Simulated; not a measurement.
Ni$_{2}$Ge

```
CELL_PARAMETERS angstrom
5.15628 0.00000 0.00000
0.00000 3.83509 0.00000
0.00000 0.00000 7.27498
ATOMIC_POSITIONS crystal
Ni 0.17093 0.75000 0.43966
Ni 0.82907 0.25000 0.56034
Ni 0.67093 0.75000 0.06034
Ni 0.32907 0.25000 0.93966
Ni 0.54358 0.75000 0.70725
Ni 0.45642 0.25000 0.29275
Ni 0.04358 0.75000 0.79275
Ni 0.95642 0.25000 0.20725
Ge 0.21189 0.75000 0.11332
Ge 0.78811 0.25000 0.88668
Ge 0.71189 0.75000 0.38668
Ge 0.28811 0.25000 0.61332
```

Space group Pnma; a structure from a database of computed crystals, not necessarily the ambient phase; computed without spin polarisation.

Level of theory: DFT PBE, scalar-relativistic, plane waves, PAW.

Q: Predict the valence pseudo-density and electron localisation function between the atoms.

A: Ni–Ge (2.38 Å): the density is about 0.41 e/Å³ at the midpoint; the ELF is about 0.40 at the midpoint.
Ni–Ge (2.40 Å): ρ is about 0.41 e/Å³ halfway; the ELF is about 0.35 at the midpoint.
Ni–Ge (2.49 Å): the density is about 0.36 e/Å³ at the midpoint; the ELF is about 0.40 at the midpoint.

Q: Does the calculation give a band gap?

A: It has no gap at the Fermi level in this calculation.

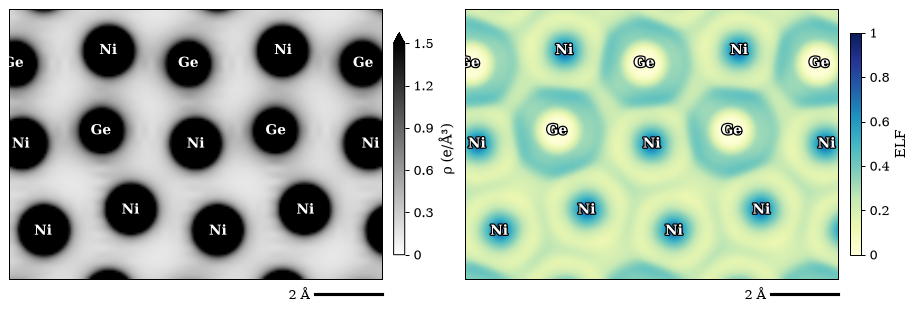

Computed valence pseudo-density and electron localisation function on the (010) plane of the conventional cell, in this order. 

Time and hardware: a run of the PBE cell relaxation behind this (12 atoms in its input) took 3.1 min on 4 threads of Arm Neoverse V2, with a peak memory of 1.7 GiB. The command was `dft run input.yaml --threads 4 --pin off --max-ram 9216MiB --backend cpu --events-out ev --progress --plain --runs-dir out`. The host was shared with other jobs. The program was a development build.
